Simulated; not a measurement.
**C: geometry relaxation (part 2 of 2)**

Continued. System: C (4 atoms in the cell). Method: DFT PBE, scalar-relativistic, plane waves, PAW, no spin polarisation; cutoff 420 eV, 12×12×6 k-mesh, Gaussian smearing of 0.02 eV. The structure derives from an entry of the Crystallography Open Database.

Geometry of the input (Å; fractional positions):
```
2.5221  0.0000  0.0000
-1.2610  2.1842  0.0000
0.0000  0.0000  4.1186
C  0.3333  0.6667  0.0625
C  0.6667  0.3333  0.5625
C  0.3333  0.6667  0.4375
C  0.6667  0.3333  0.9375
```

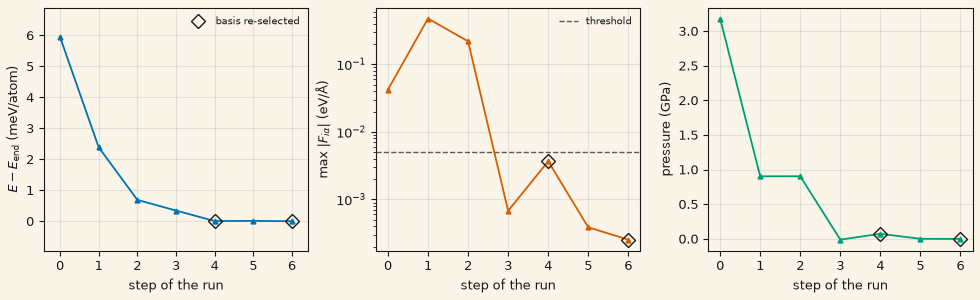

*Progress of the relaxation, step by step (the first geometry is step 0 here and step 1 in the log).*

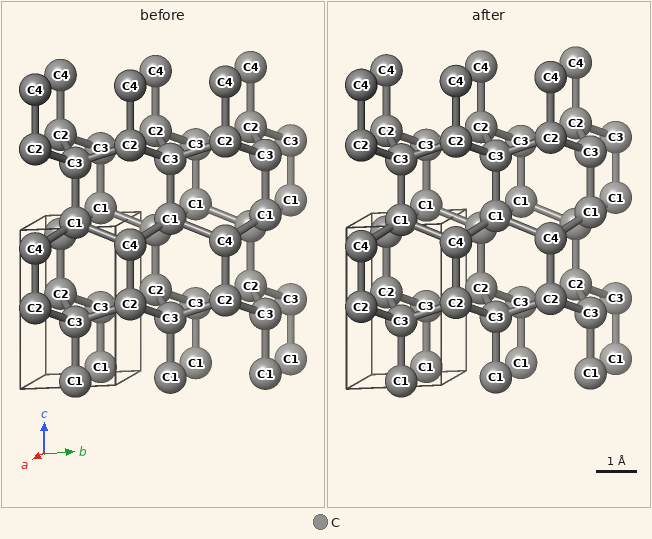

*Before (left) and after (right) the relaxation, at one scale (ball-and-stick view of the cell of the calculation, repeated 2 × 3 × 2, seen slightly off an axis).*

No atom moves by more than 0.005 Å relative to the cell. The drawn cell changes as follows: a = b 2.522 → 2.512 Å (−0.4 %), c 4.119 → 4.180 Å (+1.5 %); the volume changes by +0.7 %. Among the contacts that change: C1–C3 1.544 → 1.566 Å. The space group stays P6_3/mmc (No. 194). Over 4 geometry steps the energy falls by 5.9 meV per atom. The largest force component goes from 0.042 to 0.00025 eV/Å. Pressure: 3.18 GPa at the start and 0.00 GPa at the end. The energy change given includes the shifts at the re-selections in mid-walk, which come without any move. A last SCF at the same geometry on a re-selected plane-wave basis shifts the energy by next to nothing (0.0 meV per atom). (Atoms are counted from 1 in the order of the input.)

```
basis re-selected at this cell: Δ(F+E_penalty+E_count) = -4.538e-5 eV, ΔP = -0.001 GPa vs the last step (what re-selecting the basis moved, of the pressure what is left beyond the Pulay correction that the steps carried, after the strain that the cell walked since its last selection, with what the two solves' SCF thresholds leave and, on support functions, any second-order correction that the steps lacked; it is no measure of the basis error at this ecutwfc). This SCF's stress stands 5.97e-3 GPa from its target on what of the cell is left free (relax.cell.stress_tol is 5.00e-2 GPa) and its largest allowed force component is 2.54e-4 eV/Å (relax.f_tol is 5.00e-3 eV/Å): within both
SCF converged after 4 iterations
Free energy (F): -1003.133415 eV
Harris-Foulkes:  -1003.133415 eV  (|F-HF|=1.25e-12)
Internal energy: -1003.133415 eV  (E = F + TS)
E sigma→0 (E₀):  -1003.133415 eV
Fermi energy:    15.159191 eV
--- Per-component energies (eV) ---
  E_band       = 68.189021
  E_kinetic    = 368.246543
  E_local      = -247.581010  (includes V_loc(G=0)·N_el)
  E_nonlocal   = 106.561528
  E_hartree    = 54.587888
  E_xc         = -194.679374
  E_vxc        = -241.675558  (∫ρ·V_xc dr)
  E_paw        = -396.797195  (= ΣΔE_a)
  E_vpaw       = -26.538286  (= ΣTr[D̂ρ^β])
  E_aug_tail   = 0.000034  (compensation charges beyond the density's cutoff)
  E_ewald      = -693.471830
  E_smearing   = -0.000000  (= −TS)
  E_closure    = -0.000000  (closes the sum)
  Σ components = -1003.133415   (vs F -1003.133415, Δ=0.00e0)
--- Forces (eV/Å), atoms counted from 1 ---
  atom   1  C     -0.00000000    -0.00000000    -0.00025396
  atom   2  C      0.00000000     0.00000000    -0.00025396
  atom   3  C     -0.00000000    -0.00000000     0.00025396
  atom   4  C      0.00000000    -0.00000000     0.00025396
  max |Σ_I F_I| component: 1.06e-16 eV/Å
--- Stress (GPa, compression-positive) ---
       -0.004449      -0.000000       0.000000
       -0.000000      -0.004449       0.000000
        0.000000       0.000000       0.005968
  P = ⅓ Tr σ = -0.0010 GPa (-0.010 kbar)
--- Band table (eV; the first three rows and the last of 76) ---
  k-point 0: bands = ["-8.2153", "-2.6763", "-0.1324", "10.4151", "10.4151", "13.0099", "13.4821", "13.4821", "18.4528", "18.4528", "18.8176", "21.5193"]
  k-point 1: bands = ["-8.0285", "-3.7705", "1.2791", "10.5613", "10.5613", "11.8101", "13.1591", "13.1591", "18.8061", "18.8061", "19.4759", "21.4923"]
  k-point 2: bands = ["-7.4705", "-5.2884", "3.7311", "9.2981", "10.9861", "10.9861", "12.4328", "12.4328", "19.6565", "19.6565", "20.4622", "21.3791"]
  k-point 75: bands = ["-0.0745", "-0.0745", "1.0371", "1.0371", "4.0238", "4.0238", "9.2078", "9.2078", "20.8635", "20.8635", "22.5425", "22.5425"]
--- Relaxed structure (5 steps of the walk, 5 accepted, 2 SCFs on fresh bases) ---
  F+E_penalty+E_count = -1003.13341519 eV   max|allowed force component| = 2.540e-4 eV/Å   (the final SCF, on the basis selected at the relaxed cell)
  cell:  # Å, volume = 22.8366 Å³
    - [2.511563551662654, -2.8746920246839962e-11, -2.680944336810617e-35]
    - [-1.2557817758064314, 2.1750778389733023, -8.265093400004328e-36]
    - [-4.377995483495718e-35, -4.0861291179293363e-35, 4.180356799377451]
  atoms:
    - { symbol: C, position: [0.3333333333333333, 0.6666666666666665, 0.06273180247267662] }
    - { symbol: C, position: [0.6666666666666665, 0.33333333333333326, 0.5627318024726764] }
    - { symbol: C, position: [0.3333333333333333, 0.6666666666666665, 0.43726819752732327] }
    - { symbol: C, position: [0.6666666666666665, 0.33333333333333326, 0.9372681975273235] }
```

Trajectory as extended XYZ (Å, eV, eV/Å), 7 frames, from step=1 to step=7:
```
4
Lattice="2.5221 0.0000 0.0000 -1.2610 2.1842 0.0000 0.0000 0.0000 4.1186" Properties=species:S:1:pos:R:3:forces:R:3 step=1 energy=-1003.10962 pressure_GPa=3.18
C     0.0000    1.4561    0.2574    0.0000   0.0000   0.0423
C     1.2610    0.7281    2.3167    0.0000   0.0000   0.0423
C     0.0000    1.4561    1.8019    0.0000   0.0000  -0.0423
C     1.2610    0.7281    3.8612    0.0000   0.0000  -0.0423
4
Lattice="2.5046 0.0000 0.0000 -1.2523 2.1691 0.0000 0.0000 0.0000 4.1920" Properties=species:S:1:pos:R:3:forces:R:3 step=2 energy=-1003.12386 pressure_GPa=0.90
C     0.0000    1.4461    0.2698    0.0000   0.0000  -0.4763
C     1.2523    0.7230    2.3658    0.0000   0.0000  -0.4763
C     0.0000    1.4461    1.8263    0.0000   0.0000   0.4763
C     1.2523    0.7230    3.9223    0.0000   0.0000   0.4763
4
Lattice="2.5114 0.0000 0.0000 -1.2557 2.1750 0.0000 0.0000 0.0000 4.1710" Properties=species:S:1:pos:R:3:forces:R:3 step=3 energy=-1003.13066 pressure_GPa=0.90
C     0.0000    1.4500    0.2647    0.0000   0.0000  -0.2192
C     1.2557    0.7250    2.3502    0.0000   0.0000  -0.2192
C     0.0000    1.4500    1.8208    0.0000   0.0000   0.2192
C     1.2557    0.7250    3.9062    0.0000   0.0000   0.2192
4
Lattice="2.5117 0.0000 0.0000 -1.2558 2.1752 0.0000 0.0000 0.0000 4.1793" Properties=species:S:1:pos:R:3:forces:R:3 step=4 energy=-1003.13203 pressure_GPa=-0.01
C     0.0000    1.4501    0.2622    0.0000   0.0000  -0.0007
C     1.2558    0.7251    2.3519    0.0000   0.0000  -0.0007
C     0.0000    1.4501    1.8274    0.0000   0.0000   0.0007
C     1.2558    0.7251    3.9171    0.0000   0.0000   0.0007
4
Lattice="2.5117 0.0000 0.0000 -1.2558 2.1752 0.0000 0.0000 0.0000 4.1793" Properties=species:S:1:pos:R:3:forces:R:3 step=5 energy=-1003.13339 pressure_GPa=0.07
C     0.0000    1.4501    0.2622    0.0000   0.0000  -0.0037
C     1.2558    0.7251    2.3519    0.0000   0.0000  -0.0037
C     0.0000    1.4501    1.8274    0.0000   0.0000   0.0037
C     1.2558    0.7251    3.9171    0.0000   0.0000   0.0037
4
Lattice="2.5116 0.0000 0.0000 -1.2558 2.1751 0.0000 0.0000 0.0000 4.1804" Properties=species:S:1:pos:R:3:forces:R:3 step=6 energy=-1003.13337 pressure_GPa=-0.00
C     0.0000    1.4501    0.2622    0.0000   0.0000  -0.0004
C     1.2558    0.7250    2.3524    0.0000   0.0000  -0.0004
C     0.0000    1.4501    1.8279    0.0000   0.0000   0.0004
C     1.2558    0.7250    3.9181    0.0000   0.0000   0.0004
4
Lattice="2.5116 0.0000 0.0000 -1.2558 2.1751 0.0000 0.0000 0.0000 4.1804" Properties=species:S:1:pos:R:3:forces:R:3 step=7 energy=-1003.13342 pressure_GPa=-0.00
C     0.0000    1.4501    0.2622    0.0000   0.0000  -0.0003
C     1.2558    0.7250    2.3524    0.0000   0.0000  -0.0003
C     0.0000    1.4501    1.8279    0.0000   0.0000   0.0003
C     1.2558    0.7250    3.9181    0.0000   0.0000   0.0003
```

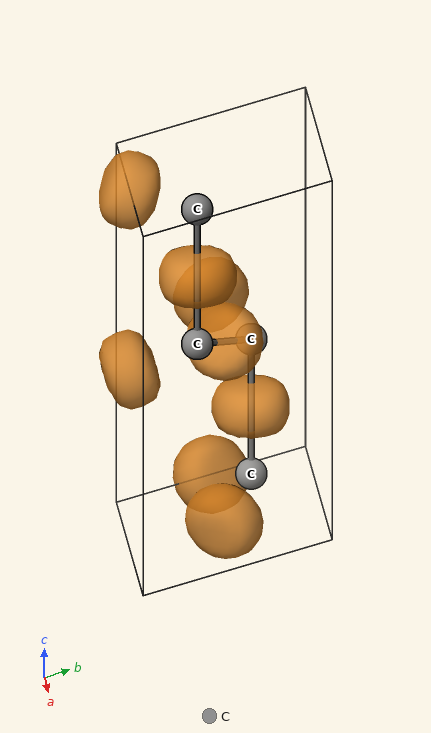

*Isosurface of the ELF at 0.8 (orange), seen at an oblique angle. Core shells and regions of very low density are left out. Sticks mark near contacts. The outline is the cell set on symmetry axes.*

Profiles from the grid: C–C (1.54 Å): the ELF peaks at about 0.95 between the atoms (a shared electron pair). In a PAW calculation such maps are meaningful between the atoms, not at the nuclei.

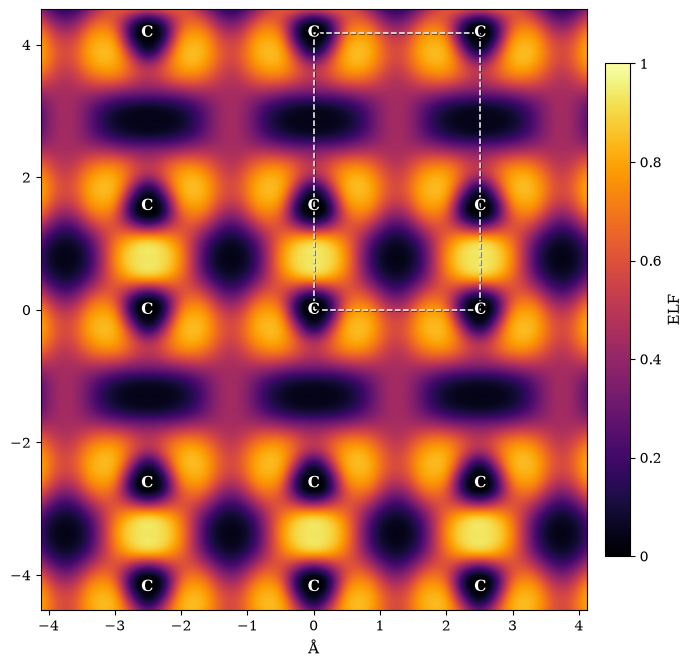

*ELF on the (100) plane of the conventional cell.*

A run of the PBE cell relaxation behind this (4 atoms in its input) took 4.9 s of wall time on one thread of AMD EPYC 9R14 (Zen 4). Launch command: `dft run input.yaml --threads 1 --pin off --max-ram 2560MiB --backend cpu --events-out ev --progress --plain --runs-dir out`. The host was shared, and the program was a development build.
